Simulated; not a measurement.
Input structure:

```
CELL_PARAMETERS angstrom
6.89120 0.00000 0.00000
0.00000 6.89120 0.00000
0.00000 0.00000 6.89120
ATOMIC_POSITIONS crystal
Ba 0.00000 0.00000 0.00000
Te 0.50000 0.00000 0.00000
Ba 0.00000 0.50000 0.50000
Te 0.50000 0.50000 0.50000
Ba 0.50000 0.00000 0.50000
Te 0.00000 0.00000 0.50000
Ba 0.50000 0.50000 0.00000
Te 0.00000 0.50000 0.00000
```

### Give a crystallographic description of this input.

The material is BaTe. The symmetry is that of Fm-3m (No. 225), on a face-centred cubic lattice. Its structure type: rock salt (NaCl type). Cell content 4 Ba, 4 Te; Z = 4. The polyhedra are BaTe6 octahedra; they share corners and edges. About every Ba there are six Te in an octahedral arrangement at 3.45 Å. Te is coordinated by six Ba in an octahedral arrangement at 3.45 Å. The bonds build a three-dimensional framework.

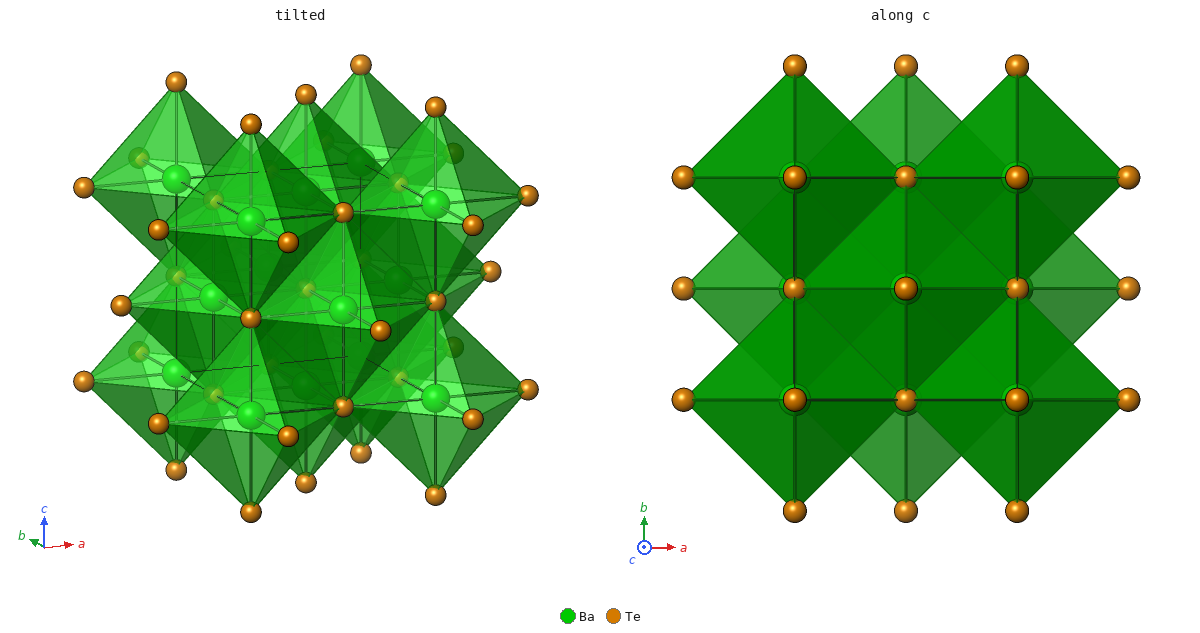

The image is a polyhedral drawing of a crystal, viewed slightly off an axis and along the c axis. The edges of the conventional unit cell are marked. A few atoms beyond the faces are included.

The initial geometry was a structure as deposited in the Crystallography Open Database. The cell was then strained or its atoms displaced on purpose. An electronic-structure calculation with the program was run on it.

The PBE single point behind this (2 atoms in its input) took 8.6 s (wall time) on one thread (processor not recorded). Command: `dft run input.yaml --threads 1 --pin off --max-ram 1331MiB --backend cpu --events-out ev --progress --plain --runs-dir out`. The program was a development build.
